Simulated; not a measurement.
Here is a crystal structure:

```
CELL_PARAMETERS angstrom
3.31500 0.00000 0.00000
0.00000 3.31500 0.00000
0.00000 0.00000 3.31500
ATOMIC_POSITIONS crystal
Mn 0.50000 0.50000 0.50000
Hg 0.00000 0.00000 0.00000
```

**Say what kind of structure these coordinates give.**

The formula is MnHg. The atoms follow space group Pm-3m (No. 221); the Bravais lattice is primitive cubic. Type of structure: caesium chloride (CsCl, B2) type. Counting shared atoms by their share gives 1 Mn, 1 Hg, or 2 atoms. Each Mn has eight Hg in a cubic arrangement at 2.87 Å. Hg is linked to eight Mn in a cubic arrangement at 2.87 Å. The bonds build a three-dimensional framework.

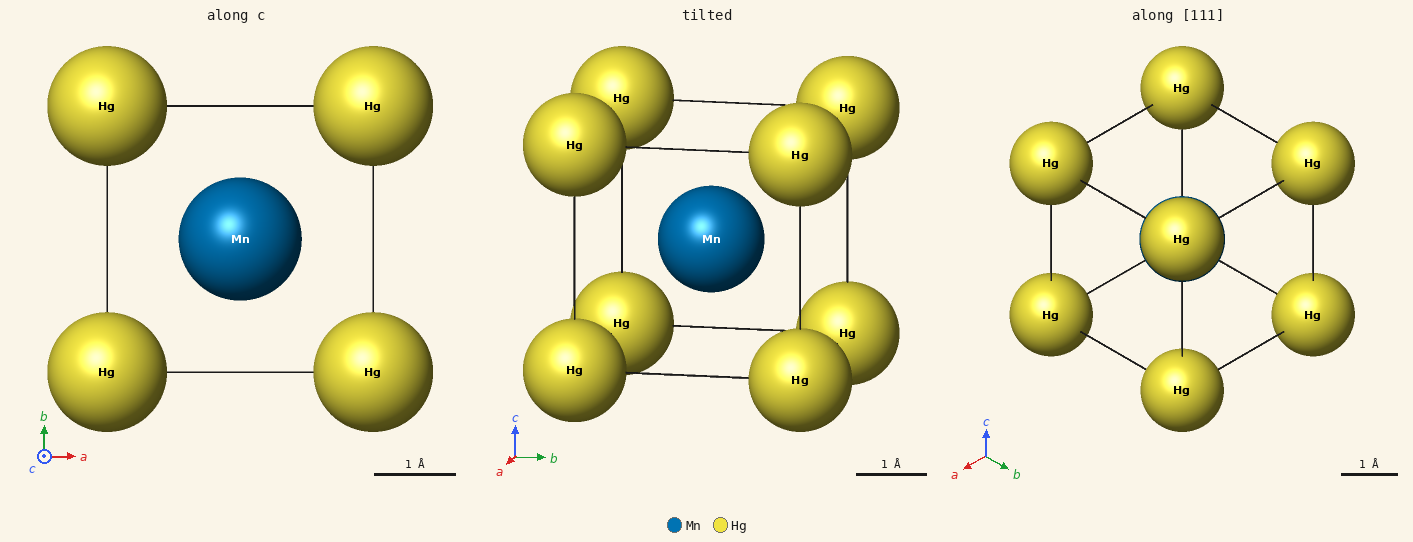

This spheres-only model is shown along the c axis, slightly off an axis and along [111]. The conventional unit cell is outlined; an atom on or near a face, edge or corner is repeated at each equivalent position. Colours: manganese blue, mercury yellow.

The cell started as a structure as deposited in the Crystallography Open Database. Earlier steps of the study may have refined or changed the cell and positions. It went into a calculation with the program.

At this level of theory the cell isn't at rest (stretched, at -5 GPa), so its distances can differ from those at equilibrium, the more so the softer the solid.

Time and hardware: the run behind this (2 atoms in its input) took 12 s on one thread (processor not recorded). The program was a development build.
